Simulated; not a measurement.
A series of calculations on TiH2

Part 1: Relaxation

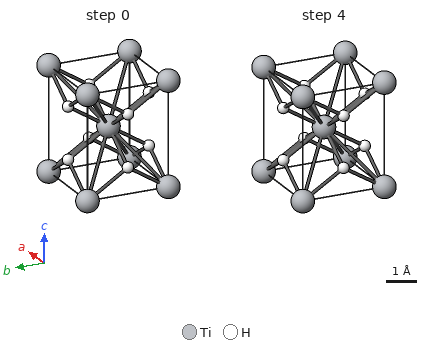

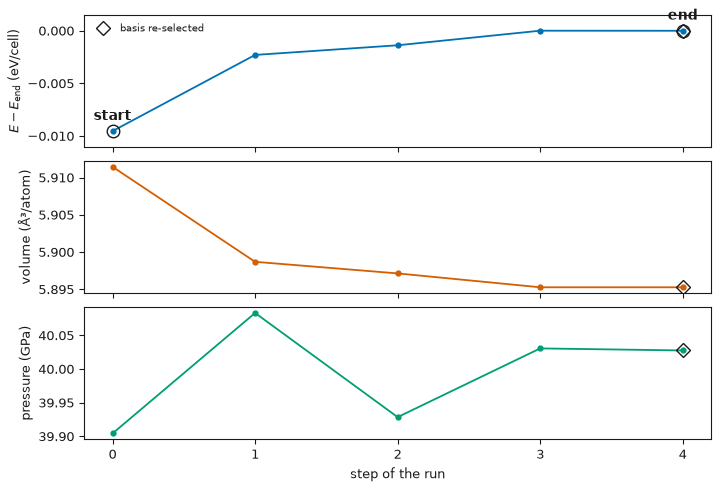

First and last geometry of a relaxation of solid TiH₂ (set up in I4/mmm), with the history of the run. Style: ball-and-stick. Shown: the conventional cell (2 times the calculation's cell), from a free direction. Lengths and directions refer to the drawn axes.

Case: relaxed at 40 GPa.

Level of theory: DFT PBE, scalar-relativistic, plane waves, PAW.

Input file:
```yaml
crystal:
  lattice:
    - [-1.5161953668, 1.5161953668, 1.9286120528]
    - [1.5161953668, -1.5161953668, 1.9286120528]
    - [1.5161953668, 1.5161953668, -1.9286120528]
  atoms:
    - { symbol: Ti, position: [0.0, 0.0, 0.0] }
    - { symbol: H, position: [0.25, 0.75, 0.5] }
    - { symbol: H, position: [0.75, 0.25, 0.5] }
basis:
  ecutwfc: 420
kpoints:
  mp_grid: { grid: [20, 20, 20] }
hamiltonian:
  xc: pbe
scf:
  occupations: { method: gaussian, width: 0.1 }
output:
  forces: true
  stress: true
  eigenvalues: true
relax:
  adjacent_minimum: "off"
  f_tol: 0.008
  max_steps: 50
  cell: { stress_tol: 0.08, p_target: 40.0 }
```

### What do the curves and the structures tell?

It converged. No atom moves by more than 0.005 Å relative to the cell. Cell: a = b 3.032 → 3.057 Å (+0.8 %), c 3.857 → 3.785 Å (−1.9 %). Volume −0.3 %. Near-neighbour distances that change, for instance: Ti1–Ti1 3.032 → 3.057 Å, Ti1–Ti1 (another image) 2.884 → 2.873 Å. The space group stays I4/mmm (No. 139). The energy rises by 9.5 meV per cell of the calculation in 3 accepted moves (4 points after the start). With the target pressure of 40 GPa, the enthalpy E + pV changes by −2.6 meV per cell of the calculation. All forces vanish by symmetry, so only the cell relaxes. The pressure goes from 39.90 to 40.03 GPa. The SCF was repeated once at an unchanged geometry on a basis and grid sized afresh for the cell, which shifted the energy by less than 0.05 meV per cell of the calculation at most. The run took roughly 27 core-seconds on a shared host.

```
step  E − E(0), meV/atom  pressure, GPa  volume, Å³/atom                      note
   0                0.00          39.90            5.911                          
   1                2.41          40.08            5.899                          
   2                2.72          39.93            5.897                          
   3                3.18          40.03            5.895                          
   4                3.18          40.03            5.895  same geometry, new basis
```

Part 2: Relaxation

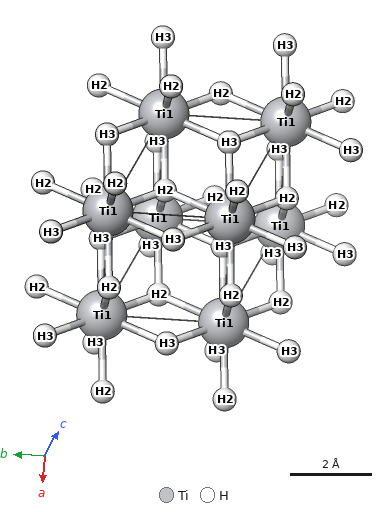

Starting structure of solid TiH$_{2}$ (set up in I4/mmm). Style: ball-and-stick. Shown: the cell of the calculation, from a free direction.

The calculation used an electronic-structure code, DFT PBE, scalar-relativistic, plane waves, PAW.

Input file:
```yaml
crystal:
  lattice:
    - [-1.600965077, 1.600965077, 2.083914324]
    - [1.600965077, -1.600965077, 2.083914324]
    - [1.600965077, 1.600965077, -2.083914324]
  atoms:
    - { symbol: Ti, position: [0.0, 0.0, 0.0] }
    - { symbol: H, position: [0.25, 0.75, 0.5] }
    - { symbol: H, position: [0.75, 0.25, 0.5] }
basis:
  ecutwfc: 420
kpoints:
  mp_grid: { grid: [18, 18, 18] }
hamiltonian:
  xc: pbe
scf:
  occupations: { method: gaussian, width: 0.1 }
output:
  forces: true
  stress: true
  eigenvalues: true
relax:
  adjacent_minimum: "off"
  f_tol: 0.005
  max_steps: 80
  cell: { stress_tol: 0.05 }
```

Question: Where does the relaxation end?

Answer: The atoms keep their places relative to the cell (all moves are under 0.005 Å). Cell: a = b = c 3.077 → 3.090 Å (+0.4 %), α 117.3° → 117.6°, β 117.3° → 117.6°, γ 94.7° → 94.3°. Volume +1.0 %. Among the contacts that change: Ti1–Ti1 3.077 → 3.090 Å, Ti1–H2 1.910 → 1.916 Å. The space group stays I4/mmm (No. 139). The energy falls by 0.3 meV per atom in 2 accepted moves (3 points after the start). All forces vanish by symmetry, so only the cell relaxes. The pressure goes from 1.26 to −0.02 GPa. At 1 point the geometry stayed and the basis and grid were re-selected for the new cell (energy shift of 0.1 meV per atom at most each time).

The end point in the same view:

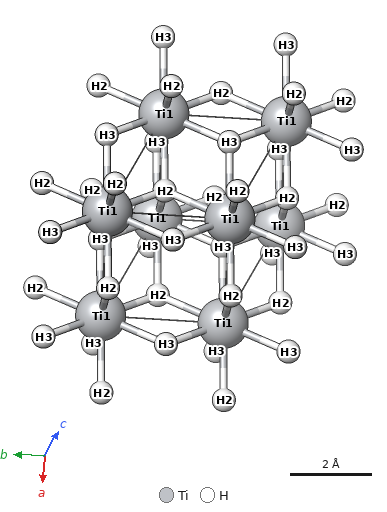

Part 3: Series

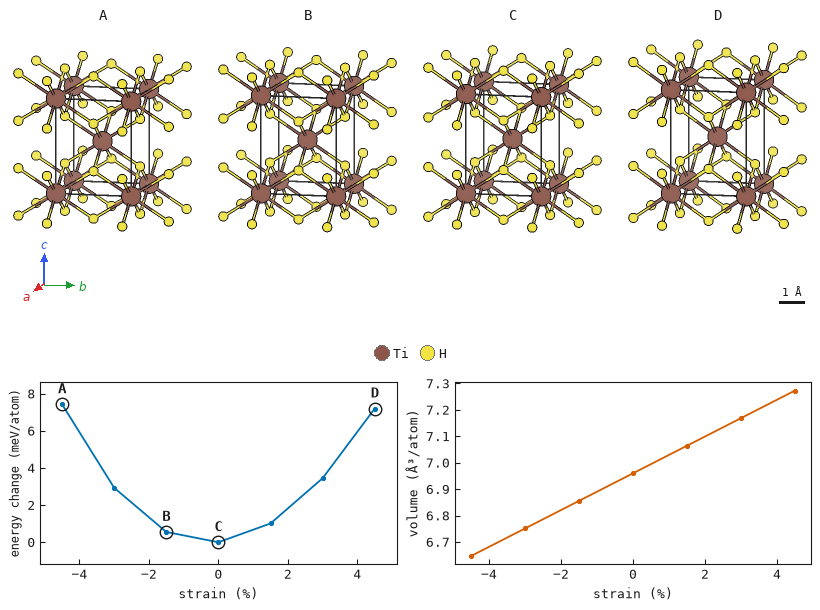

Members of a series of calculations on crystalline TiH₂ (set up in I4/mmm), marked on the first curve. A ball-and-stick model of the cell of the calculation, seen slightly off an axis.

The calculation used DFT PBEsol, scalar-relativistic, plane waves, PAW. (plane-wave cutoff 420 eV; k-point mesh 12 × 12 × 8; occupations gaussian; smearing width 0.1 eV; no spin polarisation)

**Describe the series.**

Strain along c alone, the other axes held, atoms relaxed. A (strain −4.5 %): energy change 7.4 meV/atom, volume 6.65 Å³ per atom. B (strain −1.5 %): energy change 0.6 meV/atom, volume 6.86 Å³ per atom. C (strain 0.0 %): energy change 0.0 meV/atom, volume 6.96 Å³ per atom. D (strain 4.5 %): energy change 7.2 meV/atom, volume 7.27 Å³ per atom. The rest compares A with D. Cell: a = b unchanged at 3.176 Å, c 3.953 → 4.326 Å (+9.4 %). Volume +9.4 %. Some distances before and after: H–Ti 1.871 → 1.921 Å.
